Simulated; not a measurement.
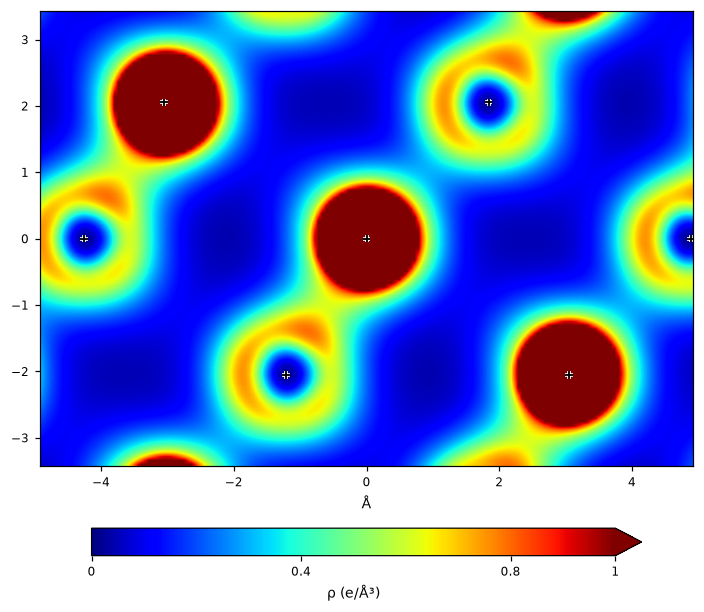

The valence charge density (pseudo) on a plane through atoms (crosses mark nuclei in the plane).

Theory: Kohn-Sham DFT of a periodic cell, r2SCAN, built-in PAW.

Candidates:
A. Te₂Mo, a = 3.56 Å, b = 3.56 Å, c = 31.56 Å, α = 90.00°, β = 90.00°, γ = 120.00°. Space group P-6m2; a structure from a database of computed crystals, not necessarily the ambient phase.
B. AsP, a = 3.56 Å, b = 3.56 Å, c = 9.15 Å, α = 90.00°, β = 90.00°, γ = 120.00°. Space group R3m; a structure from a database of computed crystals, not necessarily the ambient phase; computed pressure about 10 GPa in this cell.

**Which candidate gave the map?**

Candidate B: AsP on the (110) plane of the conventional cell, which holds As and P. As–P (2.38 Å): ρ at the midpoint is about 0.62 e/Å³.

Wall time of the runs: r2SCAN single point (9 atoms), 20 s on 4 threads; r2SCAN cell relaxation (2 atoms), 42 s on 2 threads. They ran on Arm Neoverse V1. Each time covers all that its run computed. The hosts were shared, and the program was a development build.
